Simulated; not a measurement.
# Single-point calculation of GdPt$_{2}$Si$_{2}$

GdPt$_{2}$Si$_{2}$ (10 atoms in the cell), set up with DFT, PBE, plane waves, PAW.

The structure derives from an entry of the Crystallography Open Database.

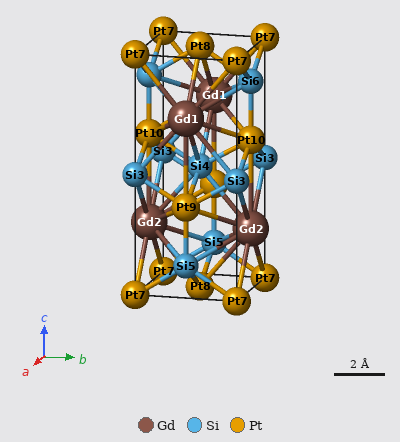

The structure (ball-and-stick view of the cell of the calculation, seen slightly off an axis; atoms are numbered from 1 in the order of the input).

### The input
```yaml
crystal:
  lattice:
    - [4.2192531146, 0.0, 0.0]
    - [0.0, 4.2192531146, 0.0]
    - [0.0, 0.0, 9.8893267687]
  atoms:
    - { symbol: Gd, position: [0.0, 0.5, 0.746189369], spin: 7.0 }
    - { symbol: Gd, position: [0.5, 0.0, 0.253810631], spin: 7.0 }
    - { symbol: Si, position: [0.0, 0.0, 0.5] }
    - { symbol: Si, position: [0.5, 0.5, 0.5] }
    - { symbol: Si, position: [0.0, 0.5, 0.1335781697] }
    - { symbol: Si, position: [0.5, 0.0, 0.8664218303] }
    - { symbol: Pt, position: [0.0, 0.0, 0.0] }
    - { symbol: Pt, position: [0.5, 0.5, 0.0] }
    - { symbol: Pt, position: [0.0, 0.5, 0.3771033971] }
    - { symbol: Pt, position: [0.5, 0.0, 0.6228966029] }
basis:
  ecutwfc: 420
  ecutrho_ratio: 4
kpoints:
  mp_grid: { grid: [6, 6, 4] }
hamiltonian:
  xc: pbe
scf:
  occupations: { method: gaussian, width: 0.05 }
  conv_thr: 0.3
  max_iter: 80
output:
  forces: true
  stress: true
magnetization:
  spin_polarized: true
```

Run on 4 threads of Arm Neoverse V2, 24 GiB of memory available, shared host.

Command:
```bash
dft run input.yaml --threads 4 --pin off --max-ram 8192MiB --backend cpu --events-out ev --progress --plain --runs-dir out
```

### Log
```
Error: YAML parse error: error: line 26 column 3: unknown field `conv_thr`, expected one of max_iter, algorithm, n_extra_bands, self_checks, convergence, lower_state_search, omitted_lower_state_checks, lower_solution_reach, mixing, occupations, eigensolver, initial_density, exx
  --> <input>:26:3
   |
24 | scf:
25 |   occupations: { method: gaussian, width: 0.05 }
26 |   conv_thr: 0.3
   |   ^ unknown field `conv_thr`, expected one of max_iter, algorithm, n_extra_bands, self_checks, convergence, lower_state_search, omitted_lower_state_checks, lower_solution_reach, mixing, occupations, eigensolver, initial_density, exx
27 |   max_iter: 80
28 | output:
   |
```

### What the run reported

- outcome: refused by the program
- space group (tolerance 0.01 Å): P4/nmm (129)

### Diagnosis

A setting was made wrong on purpose: a keyword of another program (`scf.conv_thr`). The program refused the input: “YAML parse error: error: line 26 column 3: unknown field `conv_thr`, expected one of max_iter, algorithm, n_extra_bands, self_checks, convergence, lower_state_search, omitted_lower_state_checks, lower_solution_reach, mixing, occupations, eigensolver, initial_density, exx --> <input>:26:3 | 24 | scf: 25 | occupations: …”

The run behind this (10 atoms in its input) lasted 0.02 s of wall time on 4 threads of Arm Neoverse V2. The machine was shared with other jobs. The program was a development build.
